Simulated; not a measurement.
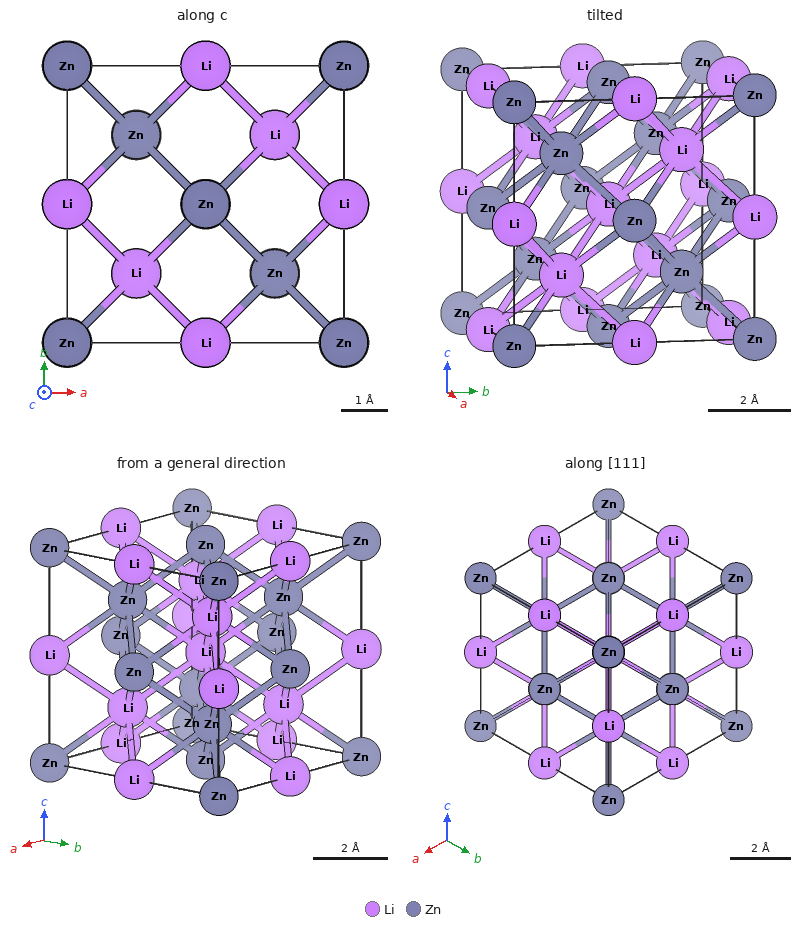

Crystal structure, ball-and-stick style, seen along the c axis, slightly off an axis, from a general direction and along [111]. Atoms at the boundary of the conventional unit cell (the box) are drawn once for each face, edge or corner they touch.

> What is the chemical formula?

LiZn. The cell holds 8 Li, 8 Zn, counting shared atoms by their share.

> State the lattice type.

Face-centred cubic.

> State the space group and its number.

Fd-3m (No. 227), with Li on 8b and Zn on 8a.

> To which atoms is each Li bonded?

Four Li and four Zn in a cubic arrangement (about 2.6 Å to Li, 2.6 Å to Zn).

> What does the coordination shell of Zn look like?

Four Li and four Zn in a cubic arrangement (about 2.6 Å to Li, 2.6 Å to Zn).

> How do the bonded atoms link up through the crystal?

The bonds build a three-dimensional framework.

The model was built from a structure based on an entry of the Crystallography Open Database. The cell was then strained or its atoms displaced on purpose. An electronic-structure calculation with the program was run on it.

Timing: the PBE single point behind this (4 atoms in its input) took 6.6 s on one thread of AMD EPYC 7R43 (Zen 3). Launch command: `dft run input.yaml --threads 1 --pin off --max-ram 2560MiB --backend cpu --events-out ev --progress --plain --runs-dir out`. The host was shared with other jobs. The program was a development build.
